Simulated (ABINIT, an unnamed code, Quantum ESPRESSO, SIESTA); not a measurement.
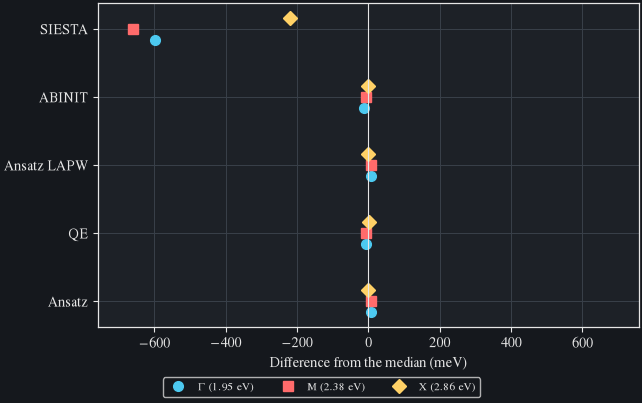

Direct gap at each named k point, for LaN, space group P4/nmm (No. 129), 4 atoms in the cell; a = 4.458 Å, c = 3.756 Å (tetragonal axes). Five runs by four programs used PBE (no spin polarisation, no spin-orbit coupling) on the same cell and 6×6×7 k mesh. The plot shows each result less the median of the plane-wave and all-electron runs, which the legend gives. The smallest gap over all k points computed is less than these values: 1.69 eV in the unnamed code, from the valence top at a point off the named ones to the conduction bottom at Γ.

Q: How well do the programs agree?

A: The plane-wave and all-electron programs (unnamed code, unnamed-code LAPW, ABINIT and Quantum ESPRESSO) agree within 19 meV at these points. SIESTA departs by up to −660 meV (at M).

| program | kind | valence electrons | Γ (eV) | M (eV) | X (eV) |
| --- | --- | --- | --- | --- | --- |
| unnamed code | plane waves | 32 | 1.960 | 2.387 | 2.859 |
| Quantum ESPRESSO | plane waves | 32 | 1.946 | 2.373 | 2.861 |
| unnamed-code LAPW | all-electron | – | 1.961 | 2.387 | 2.860 |
| ABINIT | plane waves | 32 | 1.942 | 2.374 | 2.859 |
| SIESTA | local basis | 32 | 1.356 | 1.721 | 2.639 |

Settings. Unnamed-code PAW, 420 eV cutoff, Fermi-Dirac smearing of 0.05 eV (unnamed code). SSSP 1.3 efficiency PBE, 816 eV cutoff, Fermi-Dirac smearing of 0.05 eV (Quantum ESPRESSO 7.5). all-electron LAPW, Fermi-Dirac smearing of 0.05 eV (unnamed code). JTH PAW PBE v2.0, 707 eV cutoff, Fermi-Dirac smearing of 0.05 eV (ABINIT). PseudoDojo 0.4 standard (PBE files), Fermi-Dirac smearing of 0.05 eV (SIESTA).

Spin-orbit coupling is left out, which matters for La. Semilocal functionals put the empty 4f levels of La too low. LDA, GGA and most meta-GGA functionals understate gaps. The usual form of LaN is rocksalt. SIESTA: the basis of atomic orbitals isn't converged, which shifts gaps and empty levels.

Wall time of the runs with 4 atoms in the input: PBE single point in the unnamed code (2 runs), 2.6 to 12 s each on 2 to 4 threads. Each time covers all that its run computed. The hosts were shared, and the unnamed code was a development build.
